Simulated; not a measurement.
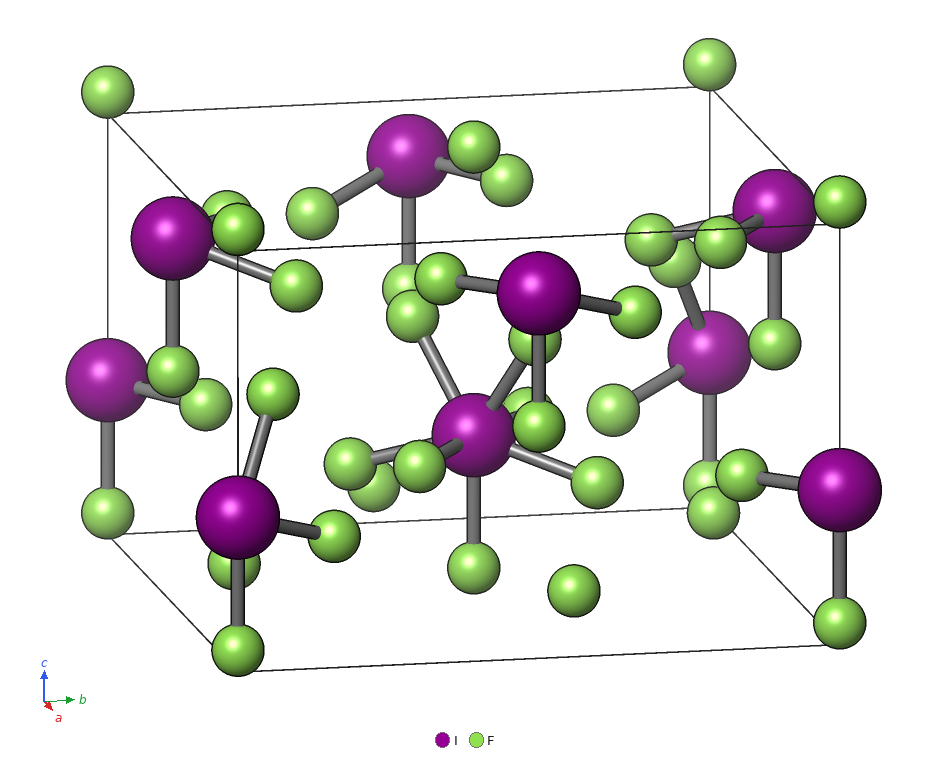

An orthographic ball-and-stick view of the structure, slightly off an axis. The lines enclose the conventional unit cell; boundary atoms appear with their images.

Cell constants: a = 8.79 Å, b = 8.45 Å, c = 5.93 Å, α = 90.00°, β = 90.00°, γ = 90.00°.

Contacts drawn as bonds: F–I up to 2.27 Å (cut-off distances).

The composition is IF7.

Question: Lattice type?

Answer: Base-centred orthorhombic.

Question: How many neighbours does I have, and of what kind?

Answer: Seven F at about 1.8 to 1.9 Å.

Question: How do the bonded atoms link up through the crystal?

Answer: The bonds build separate IF7 groups.

Provenance: a structure listed in the Materials Project. Earlier steps of the study may have refined or changed the cell and positions. It was the input of a calculation with the program.

Timing: the PBE0 single point behind this (16 atoms in its input) took 2.1 min of wall time on one NVIDIA H100 GPU, with one thread of AMD EPYC 7R13 (Zen 3). The host was shared with other jobs. The program was a development build.
